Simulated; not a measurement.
# Al23GaP24 (cell with a defect): what the fields show

```cif
data_structure
_symmetry_space_group_name_H-M 'P 1'
_symmetry_Int_Tables_number 1
_cell_length_a 10.0583
_cell_length_b 10.0583
_cell_length_c 10.0583
_cell_angle_alpha 84.050
_cell_angle_beta 84.050
_cell_angle_gamma 84.050
_cell_volume 1002.21
loop_
_atom_site_label
_atom_site_type_symbol
_atom_site_fract_x
_atom_site_fract_y
_atom_site_fract_z
_atom_site_occupancy
Ga1 Ga 0.83301 0.49967 0.66634 1
Al1 Al 0.49998 0.16664 0.33331 1
Al2 Al 0.66675 0.33326 0.99990 1
Al3 Al 0.16657 0.33342 0.49993 1
Al4 Al 0.66659 0.83324 0.50009 1
Al5 Al 0.33333 0.50000 0.16666 1
Al6 Al 0.99990 0.16671 0.83333 1
Al7 Al 0.83333 0.00000 0.16666 1
Al8 Al 0.50005 0.66666 0.83323 1
Al9 Al 0.33333 0.99999 0.66667 1
Al10 Al 0.99999 0.66656 0.33338 1
Al11 Al 0.16667 0.83333 0.00000 1
Al12 Al 0.49985 0.33331 0.66676 1
Al13 Al 0.16667 0.00001 0.33335 1
Al14 Al 0.33335 0.16669 0.00001 1
Al15 Al 0.83343 0.16652 0.49998 1
Al16 Al 0.33331 0.66668 0.50001 1
Al17 Al 0.00002 0.33335 0.16664 1
Al18 Al 0.66668 0.99998 0.83335 1
Al19 Al 0.50002 0.83334 0.16668 1
Al20 Al 0.16668 0.50007 0.83337 1
Al21 Al 0.00004 0.83335 0.66674 1
Al22 Al 0.66664 0.50009 0.33318 1
Al23 Al 0.83341 0.66670 0.00001 1
P1 P 0.70788 0.37455 0.54122 1
P2 P 0.37502 0.04168 0.20835 1
P3 P 0.54170 0.20831 0.87504 1
P4 P 0.04171 0.20837 0.37498 1
P5 P 0.54164 0.70838 0.37504 1
P6 P 0.20839 0.37503 0.04170 1
P7 P 0.87502 0.04168 0.70839 1
P8 P 0.70837 0.87503 0.04173 1
P9 P 0.37502 0.54172 0.70835 1
P10 P 0.20836 0.87506 0.54170 1
P11 P 0.87506 0.54168 0.20835 1
P12 P 0.04170 0.70837 0.87504 1
P13 P 0.37495 0.20839 0.54169 1
P14 P 0.04167 0.87500 0.20845 1
P15 P 0.20833 0.04178 0.87501 1
P16 P 0.70835 0.04162 0.37506 1
P17 P 0.20838 0.54173 0.37501 1
P18 P 0.87506 0.20834 0.04172 1
P19 P 0.54167 0.87505 0.70839 1
P20 P 0.37511 0.70834 0.04166 1
P21 P 0.04189 0.37497 0.70841 1
P22 P 0.87508 0.70856 0.54164 1
P23 P 0.54173 0.37502 0.20828 1
P24 P 0.70830 0.54175 0.87523 1
```

These are results of an electronic-structure code, DFT PBE, scalar-relativistic, plane waves, PAW, not measurements.

Core electrons are frozen (PAW), and the valence fields are smoothed inside the atomic spheres.

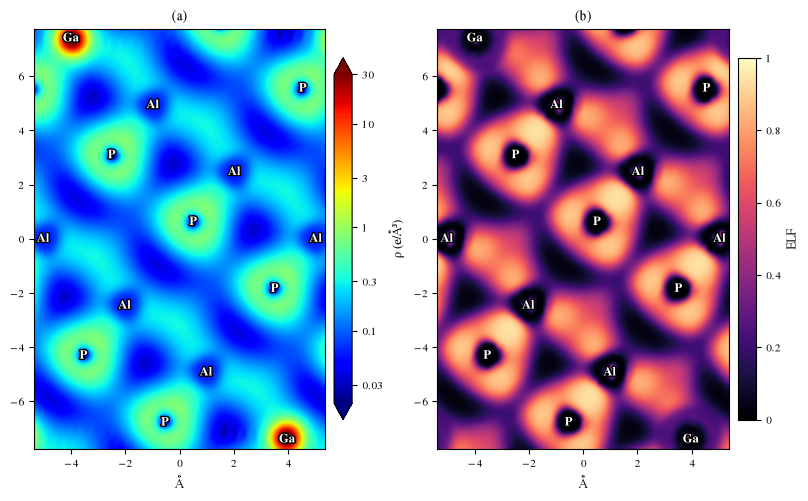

Figure 1. (a) valence pseudo-density; (b) ELF on the (11̄0) plane of the calculation cell.

Describe what can be read from this map.

The section cuts through Ga, Al and P sites.
Al–P (2.39 Å): the density is about 0.5 e/Å³ at the midpoint; the ELF peaks at about 0.95 between the atoms; a shared electron pair.
Between the atoms the lowest density in this plane is 0.02 e/Å³.
The features right at Ga lie inside the PAW spheres, where the map follows smoothed inner orbitals and isn't to be read closely.

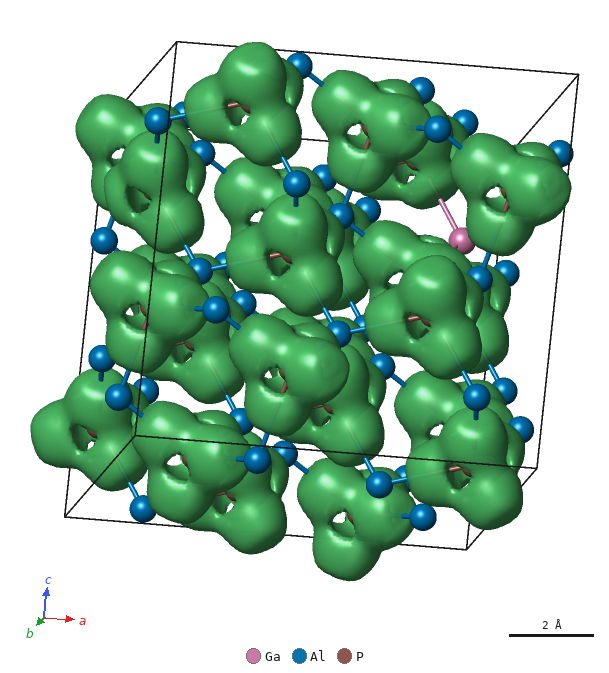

Figure 2. Isosurface of the ELF at 0.75 (green), seen at an oblique angle. Only the valence region is drawn (cores and ρ < 0.01 e/Å³ removed). Sticks mark near contacts.

What do the ELF domains correspond to?

At this value the surface marks out 24 regions wrapped around P (the valence shell of each), counted in one cell of 48 atoms. Any copies at cell faces, edges or corners count once. Along the contacts the grid gives the following. Al–P (2.38 Å): the ELF peaks at about 0.95 between the atoms; a covalent bond. Ga–P (2.39 Å): the ELF peaks at about 0.90 in the valence shell of P, 0.9 Å from its nucleus, and is about 0.75 at the midpoint.

Does the calculation give a band gap?

It is gapped, with a Kohn–Sham gap of 2.2 eV on the k-point mesh, an upper bound to the gap of this method.

Timing: the PBE relaxation behind this (48 atoms in its input) took 35 s on 4 threads of Arm Neoverse V1, with a peak memory of 1.7 GiB. The command was `dft run input.yaml --threads 4 --pin off --max-ram 6144MiB --backend cpu --events-out ev --progress --plain --runs-dir out`. The host was shared, so the time is rough. The program was a development build.
